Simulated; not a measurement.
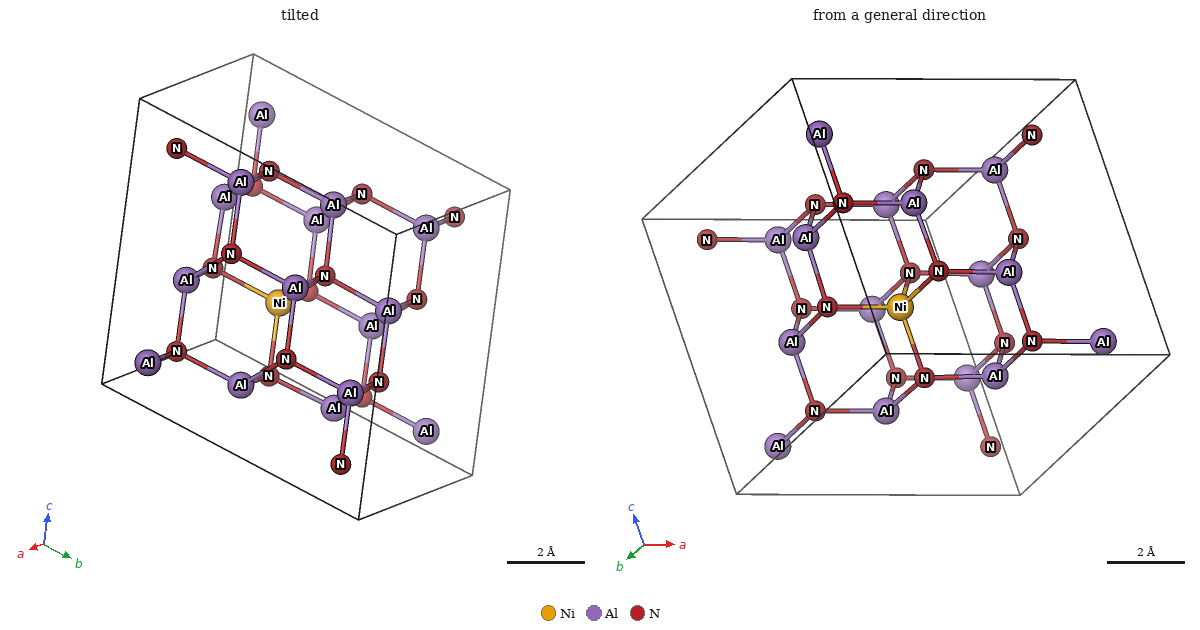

View slightly off an axis and from a general direction, drawn as a ball-and-stick model. Atoms at the boundary of the supercell (the box) are drawn once for each face, edge or corner they touch. The host is AlN, in a cell of 32 sites, and the cell is neutral.

What defect is present?

Answer. Nickel on an aluminium site (a substitutional impurity). It is bonded to four N in a tetrahedral arrangement at about 2.0 Å.

Computed with an electronic-structure code, DFT PBE, scalar-relativistic, plane waves, PAW. Settings: a cutoff energy of 420 eV, the zone sampled with 2×2×2 points, Gaussian smearing of 0.01 eV, collinear spins.

Does the defect leave unpaired spin?

Answer. Yes, a net moment of 3.0 μB per cell in this solution.

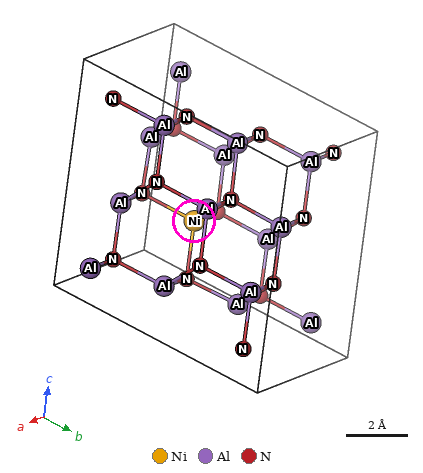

The same cell with a ring at the defect's site.

The atoms were relaxed in the host's cell with DFT PBE, scalar-relativistic, plane waves, PAW.

Run time: the PBE relaxation behind this (32 atoms in its input) took 35 s (wall time) on 4 threads of Arm Neoverse V1, with a peak memory of 1.1 GiB. The machine was shared, and the program was a development build.
